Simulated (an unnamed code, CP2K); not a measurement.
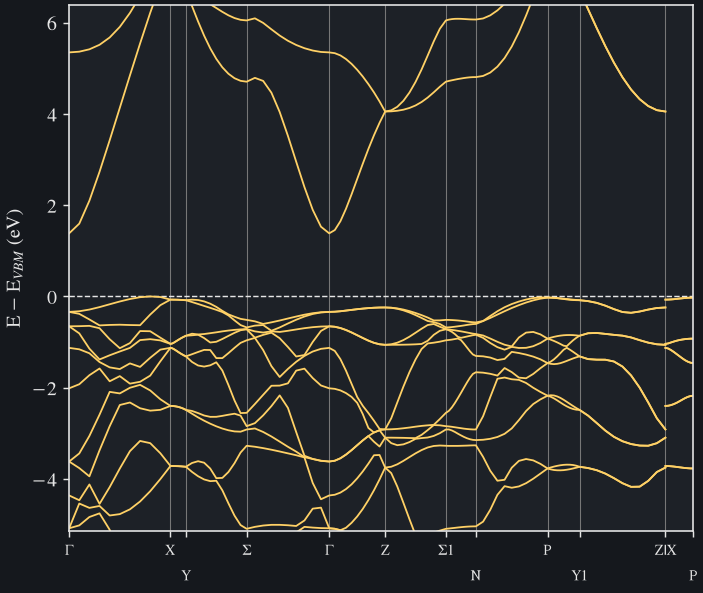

Band structure. Energies are counted from the top of the valence band.

Which of these calculations gave it?
A. SnO₂, space group I4_1/amd, 6 atoms in the primitive cell (a = 4.000 Å, c = 10.247 Å (tetragonal axes)); PBEsol
B. rocksalt AgI, space group Fm-3m, 2 atoms in the primitive cell (cubic a = 6.169 Å); PBEsol+SOC
C. wurtzite ZnS, space group P6_3mc, 4 atoms in the cell (a = 3.811 Å, c = 6.234 Å (hexagonal axes)); PBEsol

Answer. A. The bands leave a gap. The gap along this path is 1.38 eV and indirect, from the valence-band top between Γ and X to the conduction-band bottom at Γ; the smallest direct gap is 1.72 eV, at Γ. At P the top valence band lies only 0.03 eV lower. The direct gaps are 4.29 eV at Z, 5.22 eV at Σ1 and 1.72 eV at Γ. A body-centred tetragonal lattice: the path Γ–X–Y–Σ–Γ–Z–Σ1–N–P–Y1–Z|X–P runs through the special points of its Brillouin zone.

Method: PBEsol, POTENTIAL_UZH Sn GTH-PBE-q4, O GTH-PBE-q6; TZVP-MOLOPT-PBE-GTH basis, no spin polarisation, no spin-orbit coupling, 9×9×9 k mesh, Fermi-Dirac smearing of 0.05 eV (CP2K 2026.2).

The potentials were made for another functional. The basis of atomic orbitals isn't converged, which shifts gaps and empty levels. LDA, GGA and most meta-GGA functionals understate gaps. The cell is at 8 GPa in this functional and basis. The usual form of SnO2 is rutile. In reduced coordinates of the cell that was run, X is (−0.5, 0.5, 0), Y is (−0.5, 0.5, −0.076), Σ is (−0.288, 0.288, −0.288), Z is (0.5, 0.5, −0.5), Σ1 is (0.288, 0.712, −0.712), N is (0, 0.5, −0.5), P is (−0.25, 0.75, −0.25) and Y1 is (0.076, 0.924, −0.5).

Wall times: PBEsol band structure with spin-orbit coupling in the unnamed code (2 atoms), 20 s on one thread of AMD EPYC 9R45 (Zen 5); PBEsol band structure in the unnamed code (4 atoms), 33 s on 2 threads of Arm Neoverse V1. The times give a sense of scale, and aren't a controlled comparison. The hosts were shared, and one program was a development build of the unnamed code.
